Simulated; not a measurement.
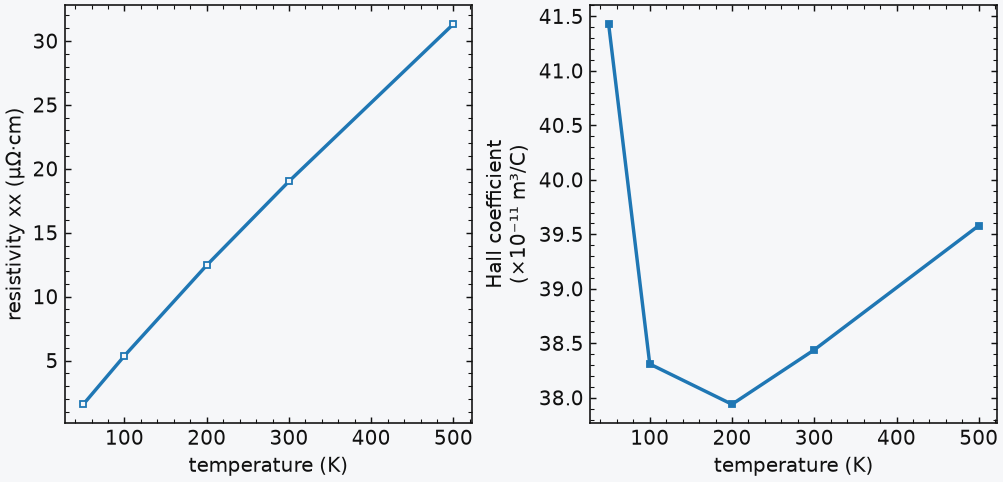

The plot gives the computed resistivity xx and Hall coefficient against temperature for Sn₂Ir, space group Fm-3m (No. 225).

Starting cell:
```yaml
crystal:
  lattice:
    - [0.00000, 3.21715, 3.21715]
    - [3.21715, 0.00000, 3.21715]
    - [3.21715, 3.21715, 0.00000]
  atoms:
    - { symbol: Sn, position: [0.25000, 0.25000, 0.25000] }
    - { symbol: Sn, position: [0.75000, 0.75000, 0.75000] }
    - { symbol: Ir, position: [0.00000, 0.00000, 0.00000] }
```

How it was computed, with an electronic-structure code: plane-wave density functional theory, PAW datasets, Methfessel-Paxton smearing 0.2 eV: resistivity and Hall coefficient from the Boltzmann equation with scattering by harmonic phonons alone, displaced supercell. Level: PBE, no spin polarisation.

- PAW set: soft_2
- wave cutoff: 420 eV
- k mesh: 10×10×10
- supercell: (2, 2, 2)
- fine mesh: 20×20×20

The resistivity zz equals the resistivity xx.

> Read off the course of the resistivity xx.

It rises from 1.6 μΩ·cm at temperature 50 K to 31.3 μΩ·cm at 500 K.

> What does the Hall coefficient do across the range?

It goes from 41.43 ×10⁻¹¹ m³/C at temperature 50 K to 39.58 ×10⁻¹¹ m³/C at 500 K, not monotonically, with a low of 37.94 ×10⁻¹¹ m³/C at 200 K.

Keep in mind: no spin-orbit coupling, which matters for these elements; not converged in the fine mesh; small supercell, couplings not converged in it.

Time and hardware: the PBE phonon run behind this needed 4.6 min (wall time) on 8 threads of Intel Xeon at 2.5 GHz (Skylake/Cascade Lake), with a peak memory of 5.5 GiB. Command: `dft run input.yaml --threads 8 --pin off --max-ram 15360MiB --backend cpu --events-out ev --progress --plain --runs-dir out`. The host was shared, so the time is rough. The program was a development build.
